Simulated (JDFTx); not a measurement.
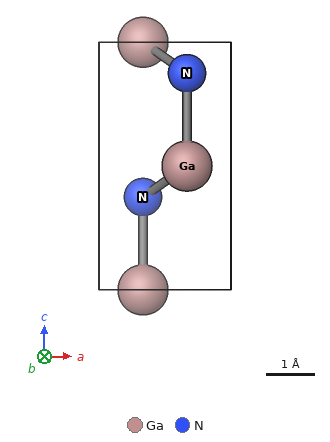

Figure 1. The structure (ball-and-stick view of the cell of the calculation, along the b axis). Near neighbours in the crystal (not all of them lie inside the picture): Ga has 4 N at 1.94 to 1.95 Å; N has 4 Ga at 1.94 to 1.95 Å.

# Run report: GaN, single-point calculation at one volume of an equation of state

The run: single-point calculation at one volume of an equation of state of GaN (P6₃mc, 4 atoms in the cell). Method and program: Kohn-Sham DFT of a periodic cell, PBE, PseudoDojo-SR-PBE-0.5-standard, no spin polarisation (JDFTx 1.7.0 (patched build)).

The structure derives from an entry of the Crystallography Open Database. It belongs to a series of runs on one base structure; here: volume scaled by 1.0.

**The input**
```
lattice \
    6.0093290763    -3.0046645382     0.0000000000 \
    0.0000000000     5.2042316397     0.0000000000 \
    0.0000000000     0.0000000000     9.7623251598
coords-type Lattice
ion Ga     0.6666666667     0.3333333333     0.5000000000 1
ion Ga     0.3333333333     0.6666666667     0.0000000000 1
ion N      0.6666666667     0.3333333333     0.8750000000 1
ion N      0.3333333333     0.6666666667     0.3750000000 1

ion-species pseudo/Ga.upf
ion-species pseudo/N.upf
elec-cutoff 42 336
elec-ex-corr gga-PBE
kpoint-folding 10 10 5
elec-smearing Fermi 0.0018374661
elec-n-bands 25
electronic-SCF nIterations 100 energyDiffThreshold 1e-09
electronic-minimize nIterations 30 energyDiffThreshold 1e-7
forces-output-coords Cartesian

dump-name run.$VAR
dump End Ecomponents EigStats BandEigs Kpoints Forces Stress
```

Launched with:
```bash
jdftx -c 1 -i GaN.in -o GaN.out
```

**The program's output**
```
*************** JDFTx 1.7.0 (patched build) ***************

Input parsed successfully to the following command list (including defaults):
[... the input with its defaults ...]

---------- Setting up symmetries ----------

Found 24 point-group symmetries of the bravais lattice
Found 12 space-group symmetries with basis
Applied RMS atom displacement 3.46949e-10 bohrs to make symmetries exact.

---------- Initializing the Grid ----------
R =
[      6.00933     -3.00466            0  ]
[            0      5.20423            0  ]
[            0            0      9.76233  ]
unit cell volume = 305.306
G =
[    1.04557   0.603661         -0  ]
[          0    1.20732          0  ]
[          0         -0   0.643616  ]
Minimum fftbox size, Smin = [  52  52  84  ]
Chosen fftbox size, S = [  54  54  84  ]

---------- Initializing tighter grid for wavefunction operations ----------
R =
[      6.00933     -3.00466            0  ]
[            0      5.20423            0  ]
[            0            0      9.76233  ]
unit cell volume = 305.306
G =
[    1.04557   0.603661         -0  ]
[          0    1.20732          0  ]
[          0         -0   0.643616  ]
Minimum fftbox size, Smin = [  36  36  60  ]
Chosen fftbox size, S = [  36  36  60  ]

---------- Exchange Correlation functional ----------
Initalized PBE GGA exchange.
Initalized PBE GGA correlation.

---------- Setting up pseudopotentials ----------
Width of ionic core gaussian charges (only for fluid interactions / plotting) set to 0

Reading pseudopotential file 'pseudo/Ga.upf':
  'Ga' pseudopotential, 'PBE' functional
  Generated using ONCVPSP code by D. R. Hamann
  13 valence electrons, 3 orbitals, 6 projectors, 1001 radial grid points, with lMax = 2
    3D    l: 2   occupation: 10.0   eigenvalue: -0.703915
    4S    l: 0   occupation:  2.0   eigenvalue: -0.328859
    4P    l: 1   occupation:  1.0   eigenvalue: -0.094784
  Core radius for overlap checks: 1.84 bohrs.

Reading pseudopotential file 'pseudo/N.upf':
  'N' pseudopotential, 'PBE' functional
  Generated using ONCVPSP code by D. R. Hamann
  5 valence electrons, 2 orbitals, 4 projectors, 1001 radial grid points, with lMax = 1
    2S    l: 0   occupation:  2.0   eigenvalue: -0.682907
    2P    l: 1   occupation:  3.0   eigenvalue: -0.260548
  Core radius for overlap checks: 1.31 bohrs.

Initialized 2 species with 4 total atoms.

Folded 1 k-points by 10x10x5 to 500 k-points.

---------- Setting up k-points, bands, fillings ----------
Adding inversion symmetry to k-mesh for non-inversion-symmetric unit cell.
Reduced to 42 k-points under symmetry.
Computing the number of bands and number of electrons
Calculating initial fillings.
nElectrons:  36.000000   nBands: 25   nStates: 42

----- Setting up reduced wavefunction bases (one per k-point) -----
average nbasis = 3968.638 , ideal nbasis = 3969.208

---------- Setting up ewald sum ----------
Optimum gaussian width for ewald sums = 2.132122 bohr.
Real space sum over 1089 unit cells with max indices [  5  5  4  ]
Reciprocal space sum over 2873 terms with max indices [  6  6  8  ]

---------- Allocating electronic variables ----------
Initializing wave functions:  linear combination of atomic orbitals
Ga pseudo-atom occupations:   s ( 2 )  p ( 1 )  d ( 10 )
N pseudo-atom occupations:   s ( 2 )  p ( 3 )
	FillingsUpdate:  mu: +0.602825565  nElectrons: 36.000000
LCAOMinimize: Iter:   0  F: -153.9014224278722622  |grad|_K:  6.506e-03  alpha:  1.000e+00
	FillingsUpdate:  mu: +0.465562208  nElectrons: 36.000000
LCAOMinimize: Iter:   1  F: -154.1638931681737859  |grad|_K:  4.297e-04  alpha:  3.617e-01  linmin: -3.500e-01  cgtest:  9.403e-01
LCAOMinimize: Encountered beta<0, resetting CG.
[... 6 lines of inner loops ...]
	FillingsUpdate:  mu: +0.456938370  nElectrons: 36.000000
LCAOMinimize: Iter:   5  F: -154.1649564823990772  |grad|_K:  1.463e-08  alpha:  7.479e-01  linmin: -7.984e-02  cgtest:  1.551e-01
LCAOMinimize: Encountered beta<0, resetting CG.
LCAOMinimize: Converged (|Delta F|<1.000000e-06 for 2 iters).

-------- Electronic minimization -----------
Will mix electronic density at each iteration.
	FillingsUpdate:  mu: +0.456938370  nElectrons: 36.000000
	FillingsUpdate:  mu: +0.440711462  nElectrons: 36.000000
SCF: Cycle:  0   F: -154.256160729828707   dF: -9.120e-02   |Residual|: 8.632e-02   |deigs|: 3.504e-02
	FillingsUpdate:  mu: +0.433182566  nElectrons: 36.000000
SCF: Cycle:  1   F: -154.261171388969956   dF: -5.011e-03   |Residual|: 3.230e-02   |deigs|: 5.916e-03
	FillingsUpdate:  mu: +0.433866739  nElectrons: 36.000000
SCF: Cycle:  2   F: -154.261343884864885   dF: -1.725e-04   |Residual|: 1.327e-02   |deigs|: 1.170e-03
	FillingsUpdate:  mu: +0.434894606  nElectrons: 36.000000
SCF: Cycle:  3   F: -154.261370157389564   dF: -2.627e-05   |Residual|: 1.931e-03   |deigs|: 8.139e-04
	FillingsUpdate:  mu: +0.435123906  nElectrons: 36.000000
SCF: Cycle:  4   F: -154.261373902965772   dF: -3.746e-06   |Residual|: 4.524e-04   |deigs|: 5.547e-04
	FillingsUpdate:  mu: +0.435180195  nElectrons: 36.000000
SCF: Cycle:  5   F: -154.261374738741551   dF: -8.358e-07   |Residual|: 2.466e-04   |deigs|: 9.824e-05
	FillingsUpdate:  mu: +0.435213917  nElectrons: 36.000000
SCF: Cycle:  6   F: -154.261375012345013   dF: -2.736e-07   |Residual|: 5.046e-05   |deigs|: 7.438e-05
	FillingsUpdate:  mu: +0.435210891  nElectrons: 36.000000
SCF: Cycle:  7   F: -154.261375121600963   dF: -1.093e-07   |Residual|: 2.945e-05   |deigs|: 1.003e-04
	FillingsUpdate:  mu: +0.435207941  nElectrons: 36.000000
SCF: Cycle:  8   F: -154.261375160446221   dF: -3.885e-08   |Residual|: 1.589e-05   |deigs|: 1.588e-04
	FillingsUpdate:  mu: +0.435208222  nElectrons: 36.000000
SCF: Cycle:  9   F: -154.261375174533754   dF: -1.409e-08   |Residual|: 4.459e-06   |deigs|: 6.468e-05
	FillingsUpdate:  mu: +0.435208220  nElectrons: 36.000000
SCF: Cycle: 10   F: -154.261375180537897   dF: -6.004e-09   |Residual|: 2.228e-06   |deigs|: 6.961e-05
	FillingsUpdate:  mu: +0.435208091  nElectrons: 36.000000
SCF: Cycle: 11   F: -154.261375182417765   dF: -1.880e-09   |Residual|: 2.063e-06   |deigs|: 6.195e-05
	FillingsUpdate:  mu: +0.435207932  nElectrons: 36.000000
SCF: Cycle: 12   F: -154.261375183389248   dF: -9.715e-10   |Residual|: 1.285e-06   |deigs|: 1.018e-04
	FillingsUpdate:  mu: +0.435207746  nElectrons: 36.000000
SCF: Cycle: 13   F: -154.261375183640212   dF: -2.510e-10   |Residual|: 3.022e-07   |deigs|: 5.958e-05
SCF: Converged (|Delta E|<1.000000e-09 for 2 iters).

Setting wave functions to eigenvectors of Hamiltonian

# Stress tensor in Cartesian coordinates [Eh/a0^3]:
[ -0.000229645            0            0  ]
[            0 -0.000229645            0  ]
[            0            0 -0.000302053  ]

# Ionic positions in lattice coordinates:
ion Ga   0.666666666666667   0.333333333333333   0.500000000000000 1
ion Ga   0.333333333333333   0.666666666666667   0.000000000000000 1
ion N   0.666666666666667   0.333333333333333   0.875000000000000 1
ion N   0.333333333333333   0.666666666666667   0.375000000000000 1

# Forces in Cartesian coordinates:
force Ga   0.000000000000000   0.000000000000000  -0.002669132135122 1
force Ga   0.000000000000000  -0.000000000000000  -0.002669132135122 1
force N   0.000000000000000   0.000000000000000   0.002668457656246 1
force N   0.000000000000000  -0.000000000000000   0.002668457656246 1

# Energy components:
   Eewald =     -117.0034741840094341
       EH =       43.5830528035089699
     Eloc =     -113.6490485215238095
      Enl =      -78.8557673291507086
      Exc =      -48.1550188141875495
 Exc_core =       19.4984063092210391
       KE =      140.3204745525025885
-------------------------------------
     Etot =     -154.2613751836389326
       TS =        0.0000000000012679
-------------------------------------
        F =     -154.2613751836402116

IonicMinimize: Iter:   0  F: -154.261375183640212  |grad|_K:  1.541e-03
IonicMinimize: None of the convergence criteria satisfied after 0 iterations.

#--- Lowdin population analysis ---
# oxidation-state Ga +0.844 +0.844
# oxidation-state N -0.813 -0.813

Dumping 'run.eigStats' ...
	eMin: -0.192509 at state 0 ( [ +0.000000 +0.000000 +0.000000 ] spin 0 )
	HOMO: +0.396994 at state 0 ( [ +0.000000 +0.000000 +0.000000 ] spin 0 )
	mu  : +0.435208
	LUMO: +0.470746 at state 0 ( [ +0.000000 +0.000000 +0.000000 ] spin 0 )
	eMax: +0.910299 at state 15 ( [ +0.000000 +0.500000 +0.000000 ] spin 0 )
	HOMO-LUMO gap: +0.073752
	Optical gap  : +0.073752 at state 0 ( [ +0.000000 +0.000000 +0.000000 ] spin 0 )
Done!
```

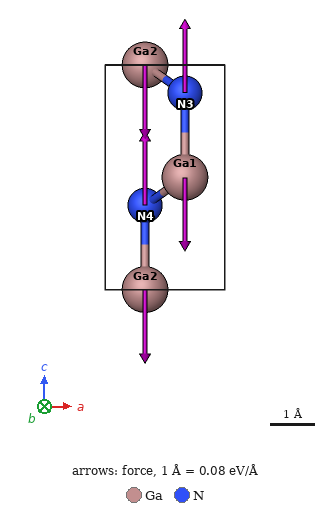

Figure 2. Forces on the atoms as pink arrows (ball-and-stick view of the cell of the calculation, along the b axis; atoms are numbered from 1 in the order of the input). The largest act on Ga1, Ga2 (0.14 eV/Å); N3, N4 (0.14 eV/Å). The geometry is not a stationary point of this energy.

**Key numbers**

| quantity | value |
| --- | --- |
| outcome | converged |
| space group (tolerance 0.01 Å) | P6₃mc (186) |
| electrons treated | 36 |
| free energy | −4197.6659 eV |
| gap on the k-point mesh | 2.01 eV |
| pressure | 7.47 GPa |
| largest force (length of the vector) | 0.137 eV/Å |
| hardware | 1 thread of Arm Neoverse V1, 24 GiB of memory available, shared host |
| wall time | 2.9 min |
| peak memory | 0.26 GiB |

**Remarks**

The cell is under a pressure of 7.5 GPa at this level, so it is not at its volume of zero pressure.
